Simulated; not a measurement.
# B5HN5 (slab): what the fields show

The calculation's input:

```
crystal:
  lattice:
    - [2.5064380638, 0.0, 0.0]
    - [-1.2532190319, 2.1706390363, 0.0]
    - [0.0, 0.0, 32.2336960307]
  atoms:
    - { symbol: B, position: [0.6666666667, 0.3333333333, 0.2636992045] }
    - { symbol: "N", position: [0.3333333333, 0.6666666667, 0.2636992045] }
    - { symbol: B, position: [0.3333333333, 0.6666666667, 0.3663378844] }
    - { symbol: "N", position: [0.6666666667, 0.3333333333, 0.3663378844] }
    - { symbol: B, position: [0.6666666667, 0.3333333333, 0.4689765642] }
    - { symbol: "N", position: [0.3333333333, 0.6666666667, 0.4689765642] }
    - { symbol: B, position: [0.3333333333, 0.6666666667, 0.571615244] }
    - { symbol: "N", position: [0.6666666667, 0.3333333333, 0.571615244] }
    - { symbol: B, position: [0.6666666667, 0.3333333333, 0.6742539239] }
    - { symbol: "N", position: [0.3333333333, 0.6666666667, 0.6742539239] }
    - { symbol: H, position: [0.0, 0.5, 0.7021750161], spin: 1.0 }
basis:
  ecutwfc: 420
kpoints:
  mp_grid: { grid: [12, 12, 1] }
hamiltonian:
  xc: pbe
  dispersion: d3bj
scf:
  occupations: { method: gaussian, width: 0.05 }
output:
  forces: true
  eigenvalues: true
  populations: true
  write_density: true
  write_potential: true
  elf: true
  volumetric_format: npy
magnetization:
  spin_polarized: true
relax:
  adjacent_minimum: "off"
  f_tol: 0.03
  max_steps: 70
  constraints: [{ sites: [0, 1, 2, 3] }]
efield:
  axis: 3
  dipole_correction: true
  ramp_width: 0.04
```

Launched as:

```sh
dft run input.yaml --threads 1 --pin off --max-ram 2560MiB --backend cpu --events-out ev --progress --plain --runs-dir out
```

The fields are those of the relaxed geometry.

The SCF solution may not be the lowest one; the program warned that a starting moment wasn't kept; spin-polarised.

Method: DFT PBE+D3(BJ), scalar-relativistic, plane waves, PAW.

Core electrons are frozen (PAW), and the valence fields are smoothed inside the atomic spheres.

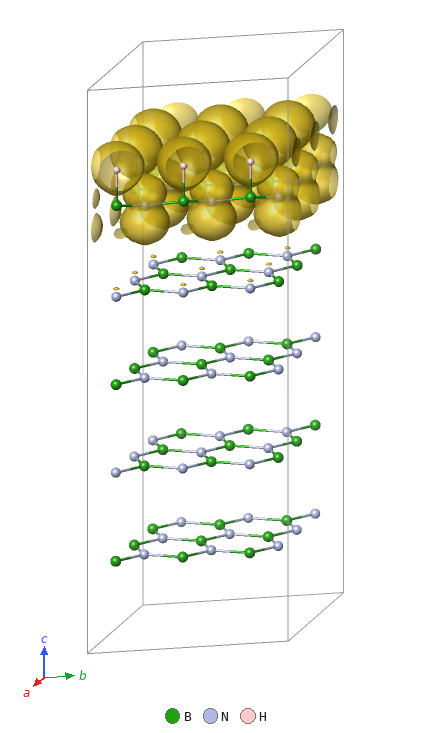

Figure 1. Isosurfaces of the magnetisation density (up minus down) at +0.02 (yellow) and −0.02 e/Å³ (cyan), seen slightly off an axis. Sticks mark near contacts.

**Describe the spin distribution.**

The largest spin moments sit on N: +0.3 μB in one cell of 11 atoms, with smaller moments on H (up to +0.18 μB): with much of the spin spread outside that site. The cell of the calculation (11 atoms) carries 1.0 μB of net spin moment. Only one sign reaches the isovalue.

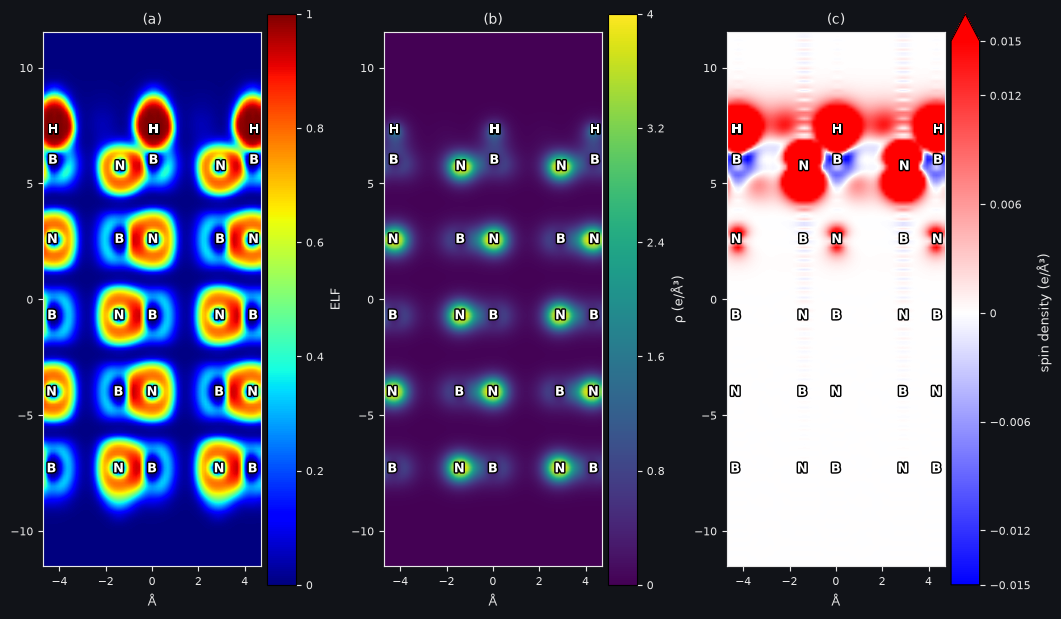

Figure 2. (a) electron localisation function; (b) valence electron density; (c) spin density (up minus down) on the (110) plane of the calculation cell, a cut from vacuum to vacuum.

**What does the map show?**

- The section cuts through B, N and H sites.
- B–H (1.32 Å): ρ is about 0.88 e/Å³ halfway; the ELF climbs to about 1 towards the hydrogen, as it does in any bond to H.
- B–N (1.45 Å): the density is about 1.8 e/Å³ at the midpoint; the ELF peaks at about 0.95 between the atoms.
- The density dies away to nearly zero in the vacuum.

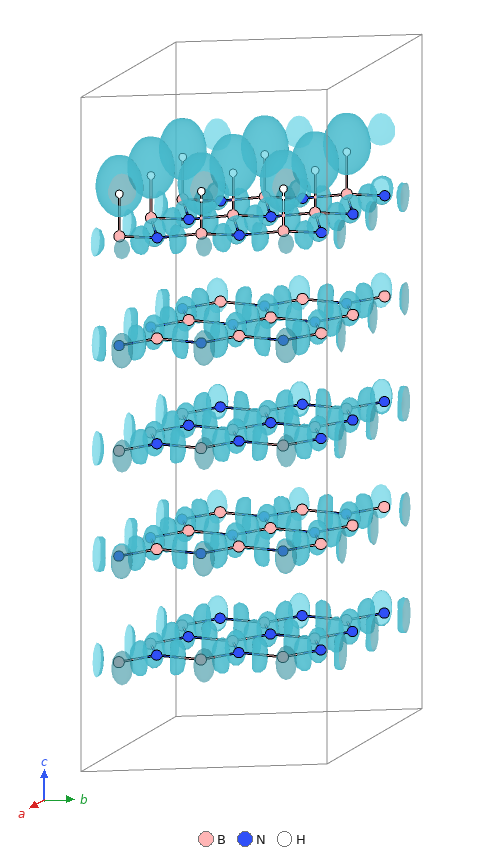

Figure 3. Isosurface of the electron localisation function at 0.85 (cyan), seen slightly off an axis. Core shells and regions of very low density are left out. Sticks mark near contacts.

**What do the ELF domains correspond to?**

At this value the surface marks out 15 regions between bonded B–N atoms and one region around a hydrogen nucleus, counted in one cell of 11 atoms. Counts are for one cell; the picture repeats the cell along the surface.

Cost: the PBE+D3(BJ) relaxation behind this (11 atoms in its input) took 10 min on one thread of Intel Xeon Platinum 8488C (Sapphire Rapids), with a peak memory of 1.2 GiB. The host was shared, and the program was a development build.
